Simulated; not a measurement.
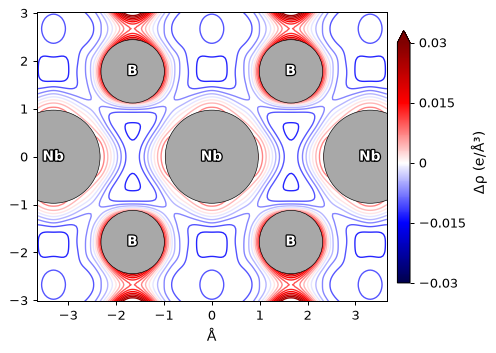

NbB$_{2}$. Difference of the valence pseudo-densities of two functionals at the same geometry, on the (110) plane of the calculation cell: BLYP less r2SCAN.

Space group P6/mmm.

Both computed with an electronic-structure code (plane waves, PAW), on the same k-point mesh. Grey discs cover the atomic cores.

```xyz
3
Lattice="3.0860 0.0000 0.0000 -1.5430 2.6726 0.0000 0.0000 0.0000 3.3060" Properties=species:S:1:pos:R:3 pbc="T T T"
Nb    0.0000    0.0000    0.0000
B     1.5430    0.8908    1.6530
B     0.0000    1.7817    1.6530
```

Where does the change of functional move the electrons?

Against r2SCAN, BLYP gives less density in the space between the atoms (−0.011 e/Å³ on average).

Wall-clock times with 3 atoms in the input: BLYP band structure, 0.75 s; r2SCAN band structure, 1.3 s. They ran on 2 threads of AMD EPYC 9R45 (Zen 5). This isn't a like-for-like benchmark. The hosts were shared, and the program was a development build.
